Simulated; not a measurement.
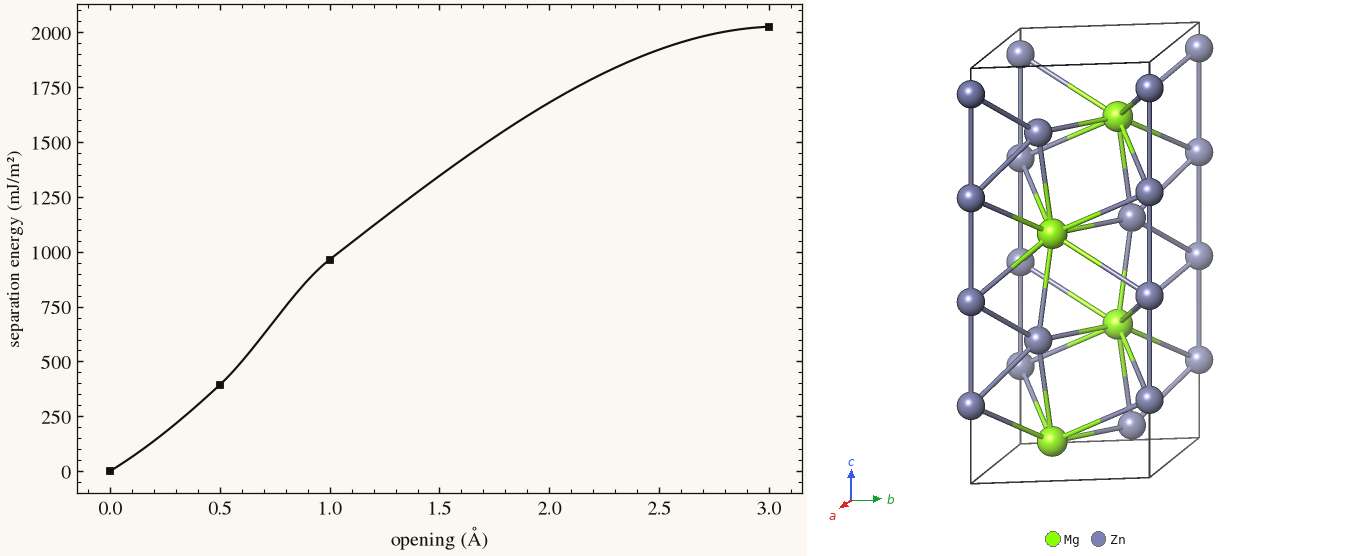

The plot gives the computed separation energy against opening for MgZn₂, space group Cmcm (No. 63). The cell is drawn beside the plot.

Starting cell:
```
CELL_PARAMETERS angstrom
-2.44944 3.80288 0.00000
-2.44944 -3.80288 0.00000
0.00000 0.00000 10.69315
ATOMIC_POSITIONS crystal
Mg 0.35650 0.64350 0.31250
Mg 0.35650 0.64350 0.81250
Mg 0.64350 0.35650 0.06250
Mg 0.64350 0.35650 0.56250
Zn 0.29485 0.70515 0.06250
Zn 0.29485 0.70515 0.56250
Zn 0.00000 0.00000 0.18750
Zn 0.00000 0.00000 0.68750
Zn 0.70515 0.29485 0.31250
Zn 0.70515 0.29485 0.81250
Zn 0.00000 0.00000 0.43750
Zn 0.00000 0.00000 0.93750
```

Computed with an electronic-structure code: rigid opening of a crystal across a plane by lengthening cell vector c along the normal, one cut a cell, unrelaxed, by plane-wave density functional theory with PAW datasets, free energies less that of the undisturbed cell; scalar-relativistic. Level: PBEsol, no spin polarisation.

wave cutoff 420 eV; k mesh 11×11×5; occupations Gaussian; smearing width 0.15 eV; k shift (0, 0, 0) (mesh steps); start relaxed; height of the cut 0 (fraction of cell vector c).

From this curve and the settings, what does the calculation give for the traction at the same points?

The traction goes from 0.44 GPa at opening 0.0 Å to 1.64 GPa at 3.0 Å, not monotonically, with a high of 11.54 GPa at 0.5 Å.

```tsv
opening (Å)	traction (GPa)
0.0	0.44
0.5	11.54
1.0	10.49
3.0	1.64
```

Run times: 4 of the runs behind this (PBEsol single point; inputs of 12 atoms) took 47 s to 3.7 min of wall time each, on 2 threads of Arm Neoverse V2. Launch command: `dft run input.yaml --threads 2 --pin off --max-ram 5120MiB --backend cpu --events-out ev --progress --plain --runs-dir out`. The hosts were shared, and the program was a development build.
